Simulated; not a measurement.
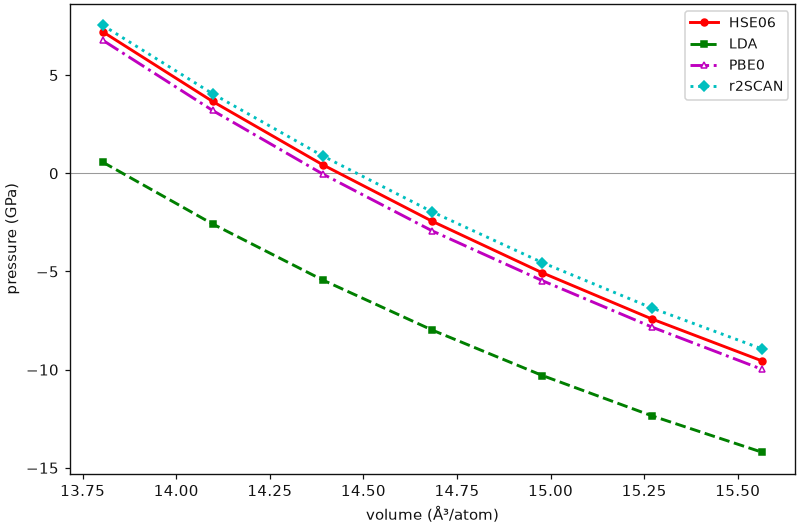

Plotted: pressure against volume, with one curve for each functional, for TiSi (space group Amm2).

Method: plane-wave DFT, no spin polarisation; energies at scaled volumes of the given cell, shape and fractions fixed, counted from the fit's minimum, third-order Birch-Murnaghan fit. All runs: no spin polarisation.

| setting | value |
| --- | --- |
| occupations | Fermi–Dirac |
| smearing width | 0.05 eV |
| potentials | built-in PAW |

Settings that differ: HSE06: density cutoff 1680 eV, wave cutoff 420 eV, k mesh 4×6×6; LDA: density cutoff 1680 eV, wave cutoff 420 eV, k mesh 7×10×10; PBE0: density cutoff 1680 eV, wave cutoff 420 eV, k mesh 4×6×6; r2SCAN: density cutoff 2000 eV, wave cutoff 500 eV, k mesh 7×10×10.

Order the curves by fitted equilibrium volume, smallest first.

Answer. LDA 13.855, PBE0 14.403, HSE06 14.434, r2SCAN 14.479 Å³/atom.

For HSE06: read off the course of the pressure.

Answer. It falls from 7.21 GPa at volume 13.80 Å³/atom to −9.56 GPa at 15.57 Å³/atom, and changes sign near 14.44 Å³/atom.

For LDA: read off the course of the pressure.

Answer. It falls from 0.57 GPa at volume 13.80 Å³/atom to −14.21 GPa at 15.57 Å³/atom, and changes sign near 13.86 Å³/atom.

For PBE0: what does the pressure do across the range?

Answer. It falls from 6.78 GPa at volume 13.80 Å³/atom to −9.99 GPa at 15.57 Å³/atom, and changes sign near 14.39 Å³/atom.

Limits of the calculation: the fit and the printed pressures may not fully agree, or the minimum may lie near the end of the range (LDA); the atomic fractions, and in a volume scan the shape, are frozen while scaling, which makes layered, chain and framework solids too stiff.

Cost: 32 timed runs behind this (inputs of 2 atoms) needed 2.3 s to 7.6 min of wall time each (median 14 s), on 2 threads of various AMD EPYC, Arm Neoverse and Intel Xeon processors, plus one NVIDIA H100 GPU for 7 of the runs. Of these: LDA single point (7 runs), 2.3 to 3.3 s each on 2 threads; PBE0 equation of state, 7.6 min on 2 threads. Each time covers all that its run computed. The hosts were shared, so the times are rough. The program was a development build.
